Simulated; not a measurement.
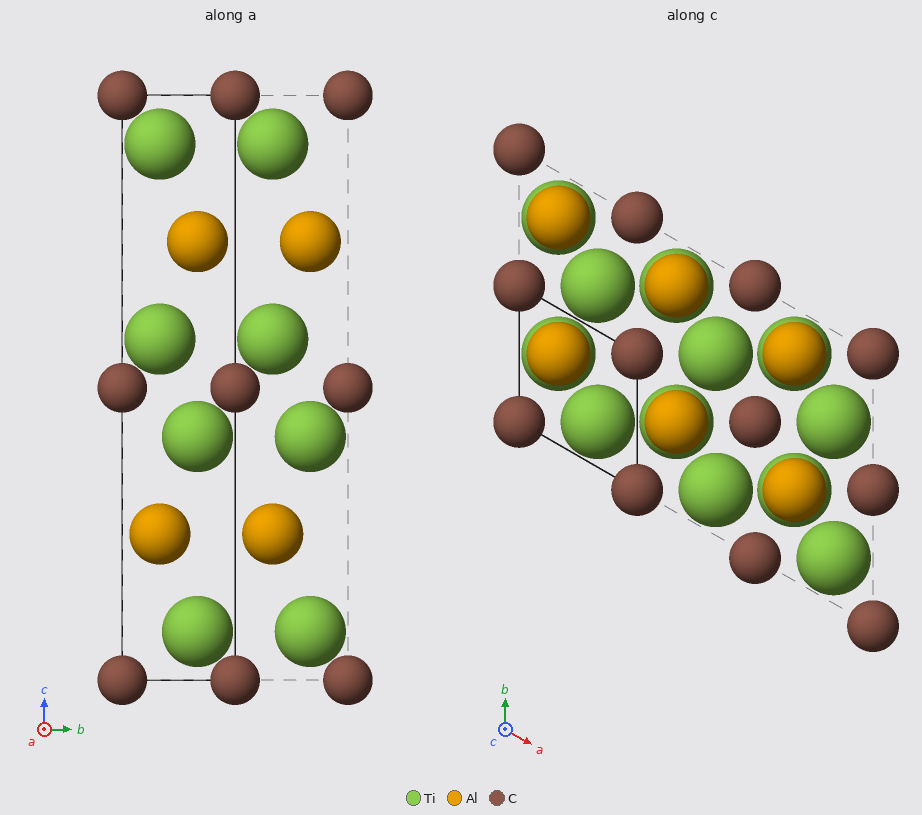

Spheres-only representation of a periodic structure, projected along the a axis and along the c axis. A block of 3×2×1 cells is shown, with one conventional unit cell in solid outline.

Ti₂AlC, space group P6_3/mmc (No. 194), a = 3.04 Å, b = 3.04 Å, c = 13.64 Å, α = 90.00°, β = 90.00°, γ = 120.00°.

Method: DFT PBEsol, scalar-relativistic, plane waves, PAW; wavefunction cutoff 420 eV, the zone sampled with 12×12×4 points, Gaussian smearing of 0.15 eV, no spin polarisation.

> Metal or not?

A metal: bands cross the Fermi level.

> Give the pressure and its sign.

The computed pressure is 0.0 GPa, close to zero.

The initial geometry was a structure listed in the Materials Project. Earlier steps of the study, as a rule a relaxation of our own, may have changed the cell and positions, so they can lie some per cent off the listed ones. It was run through an electronic-structure code as a DFT input.

The PBEsol single point behind this (8 atoms in its input) took 9.1 s of wall time on 2 threads of Arm Neoverse V2, with a peak memory of 0.5 GiB. The host was shared with other jobs. The program was a development build.
